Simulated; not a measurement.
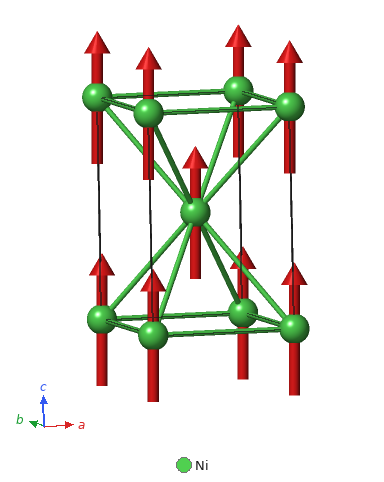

We look at a ball-and-stick model of the crystal slightly off an axis. Lines trace the edges of the simulation cell. Arrows are the site magnetic moments above 0.25 μB; longer means larger, and red and blue are up and down (without spin-orbit coupling the axis itself is arbitrary).

This is the state reached for Ni. Level of theory: DFT PBE, scalar-relativistic, plane waves, PAW. Settings were E_cut = 420 eV, Brillouin-zone sampling on a 14×14×10 mesh, Gaussian smearing of 0.15 eV, collinear spins.

Q: Characterise the magnetic order.

A: Ferromagnetic (within this cell). Site moments: 2 Ni +0.7 μB. The net spin moment of the whole cell is 1.2 μB.

The cell started as a structure as deposited in the Crystallography Open Database. The cell was then strained or its atoms displaced on purpose. A calculation with the program used it as input.

At this level of theory the run's own cell isn't at rest (compressed, at 8 GPa), so its distances can differ from those at equilibrium, the more so the softer the solid, and its magnetic state may change on relaxation.

Time and hardware: the PBE single point behind this (2 atoms in its input) took 46 s (wall time) on 2 threads of Arm Neoverse V2, with a peak memory of 0.95 GiB. Command: `dft run input.yaml --threads 2 --pin off --max-ram 5120MiB --backend cpu --events-out ev --progress --plain --runs-dir out`. The host was shared, and the program was a development build.
